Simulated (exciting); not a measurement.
# A series of single points on TiB2

System: TiB2 (3 atoms in the cell).
Method: Kohn-Sham DFT of a periodic cell, PBEsol, all-electron LAPW+lo, shipped species files, no spin polarisation (exciting sodium).

The 6 runs differ only in the geometry, by an even scaling of the cell at fixed fractional positions. The structure derives from an entry of the Crystallography Open Database.

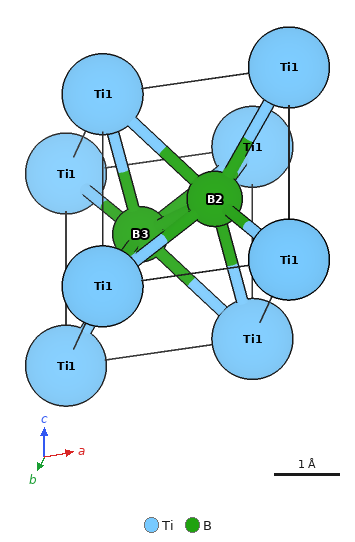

Figure 1. The structure of run 4 (ball-and-stick view of the cell of the calculation, seen at an oblique angle; atoms are numbered from 1 in the order of the input). An atom can appear more than once, as a periodic image.

**Input of run 4**
```
<input>
  <title>TiB2</title>
  <structure speciespath="./" tshift="false">
    <crystal scale="1">
      <basevect>5.762269139664 0.000000000000 0.000000000000</basevect>
      <basevect>-2.881134569832 4.990271458391 0.000000000000</basevect>
      <basevect>0.000000000000 0.000000000000 6.141195592974</basevect>
    </crystal>
    <species speciesfile="Ti.xml" rmt="2">
      <atom coord="0.000000000000 0.000000000000 0.000000000000"/>
    </species>
    <species speciesfile="B.xml" rmt="1.45">
      <atom coord="0.666666666700 0.333333333300 0.500000000000"/>
      <atom coord="0.333333333300 0.666666666700 0.500000000000"/>
    </species>
  </structure>
  <groundstate do="fromscratch" ngridk="10 10 8" rgkmax="7" gmaxvr="14" lmaxapw="10" lmaxmat="10" lmaxvr="8" xctype="GGA_PBE_SOL" stype="Fermi Dirac" swidth="0.00183747" nempty="16" ValenceRelativity="iora*" epsengy="1e-05" epspot="1e-05" maxscl="60" outputlevel="normal"/>
</input>
```

Command:
```bash
OMP_NUM_THREADS=1 exciting_smp
```

Run 2 has the same physical settings and fractional positions; its lattice vectors (Å) are:
```
   2.988260    0.000000    0.000000
  -1.494130    2.587909    0.000000
   0.000000    0.000000    3.184768
```

**Results, with one run withheld**

```csv
run,volume per atom (Å³),"free energy per atom, from the lowest run given (meV)"
1,8.039,13.01
2,8.210,?
3,8.381,0.00
4,8.723,10.43
5,8.894,23.11
6,9.065,40.11
```

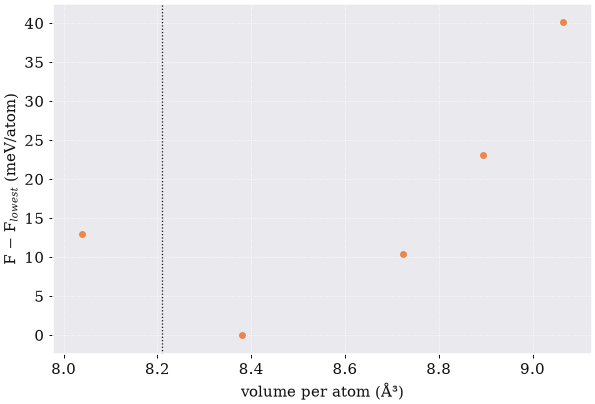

Figure 2. Free energy per atom of the runs given; the dotted line marks run 2.

Fit the runs given and predict run 2.

A cubic polynomial in V^(−2/3) (the Birch–Murnaghan form), fitted to the 5 runs given, misses them by at most 0.01 meV per atom. With x = V^(−2/3) − 0.23810 Å⁻², it reads F = 4.5549 − 2215.7 x + 2.6928e+05 x² − 68666 x³ (meV per atom). At run 2 it gives 3.27 meV per atom, and the run itself gives 3.29. The fit has its minimum at 8.388 Å³ per atom, where V d²F/dV² gives 267 GPa. Cell shape and fractional positions are held, so this is the stiffness under even scaling; the relaxed bulk modulus wasn't computed.

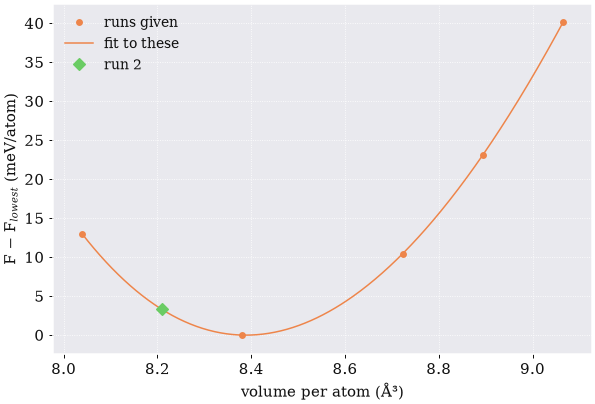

Figure 3. The fit and the withheld run.

**Some lines of the output (run 2)**
```
[...]
 Total energy                               :      -902.45611137
 Fermi energy                               :         0.45401266
 DOS at Fermi energy (states/Ha/cell)       :        22.46144115
 Absolute change in total energy   (target) :  0.290531E-04  ( 0.100000E-04)
 Total energy                               :      -902.45611921
 Fermi energy                               :         0.45401262
 DOS at Fermi energy (states/Ha/cell)       :        22.46142548
 Absolute change in total energy   (target) :  0.783829E-05  ( 0.100000E-04)
 Total energy                               :      -902.45611629
 Fermi energy                               :         0.45401264
 DOS at Fermi energy (states/Ha/cell)       :        22.46142893
 Absolute change in total energy   (target) :  0.291235E-05  ( 0.100000E-04)
 Total energy                               :      -902.45611610
 DOS at Fermi energy (states/Ha/cell)       :        22.46142828
```

Time and hardware: 6 timed runs behind this (PBEsol equation of state; inputs of 3 atoms) needed 3.9 to 4.7 min of wall time each (median 4.2 min), on one thread of Intel Xeon 6975P-C (Granite Rapids). The hosts were shared with other jobs.
